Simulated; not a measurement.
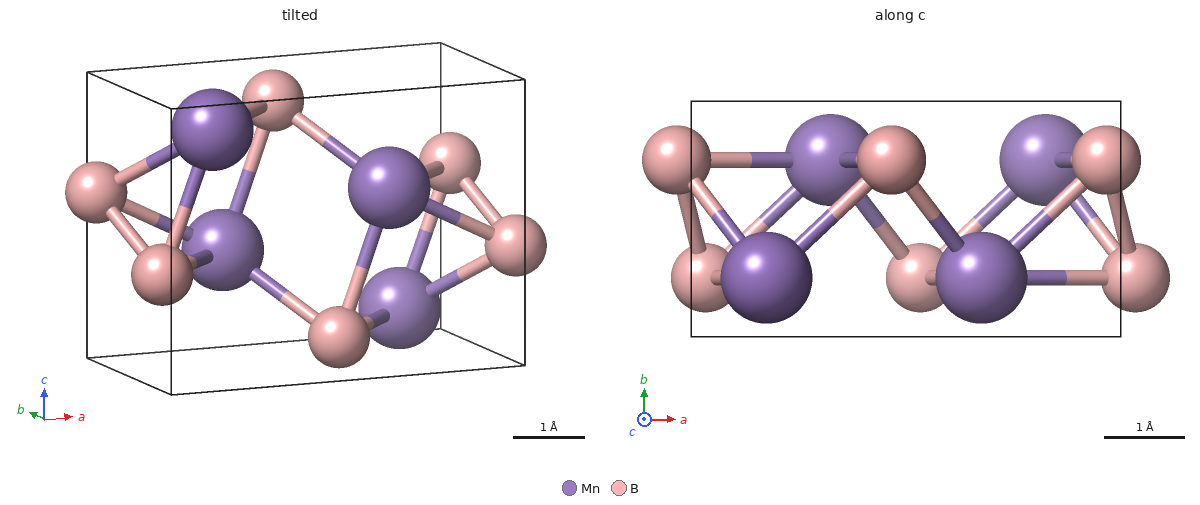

The figure gives a ball-and-stick picture of the atoms, viewed slightly off an axis and along the c axis. One conventional unit cell is framed, with atoms on its boundary repeated. Cell: a = 5.44 Å, b = 2.98 Å, c = 4.11 Å, α = 90.00°, β = 90.00°, γ = 90.00°.

It goes back to a structure as deposited in the Crystallography Open Database. Earlier steps of the study may have refined or changed the cell and positions. An electronic-structure calculation with the program was run on it.

### Characterise what is shown.

This is MnB. It is primitive orthorhombic, space group Pnma (No. 62). In the cell are 4 Mn, 4 B, which makes 4 formula units. Each Mn has seven B at about 2.2 Å. About every B there are seven Mn and two B (about 2.2 Å to Mn, 1.8 Å to B). Some metal-metal contacts may not be counted. The bonds build a three-dimensional framework.

Level of theory and settings: DFT PBE, scalar-relativistic, plane waves, PAW, E_cut = 420 eV, Brillouin-zone sampling on an 8×12×10 mesh, Gaussian smearing of 0.1 eV, collinear spins.

### Which atoms carry magnetic moments in this run, and how do they order?

The state reached is ferromagnetic. Sizes: Mn 1.8 μB; net moment 7.4 μB in the run's cell of 8 atoms.

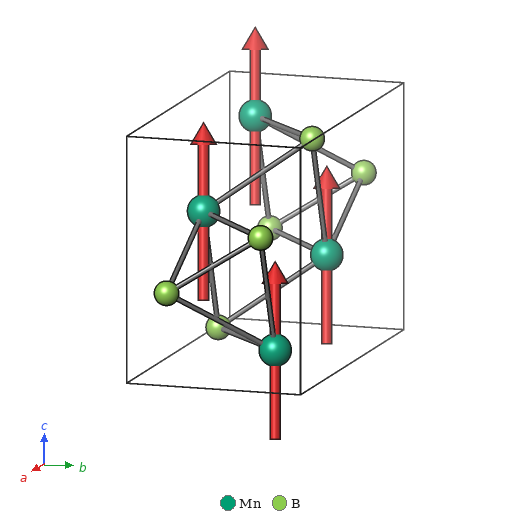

Site moments above 0.25 μB as arrows, small induced ones on non-metal atoms left out (red along the largest or up, blue against, purple across). The run's cell of 8 atoms is drawn.

### What is the band gap, if any?

No gap: in this calculation bands cross the Fermi level.

### What does a Bader analysis give?

Mn +0.63 e; B -0.63 e.

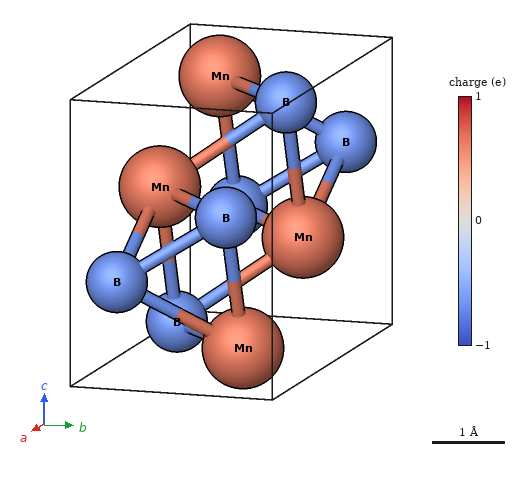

The atoms coloured by those charges. The run's cell of 8 atoms is drawn.

### Do the forces and the stress vanish for this geometry?

Yes. All forces vanish to within 0.01 eV/Å. The pressure is 0.0 GPa, close to zero.

The run behind this (8 atoms in its input, 2 SCF iterations) took 2.6 min of wall time on one thread of AMD EPYC 9R45 (Zen 5), with a peak memory of 1.2 GiB. The command was `dft run input.yaml --threads 1 --pin off --max-ram 2560MiB --backend cpu --events-out ev --progress --plain --runs-dir out`. The host was shared, and the program was a development build.
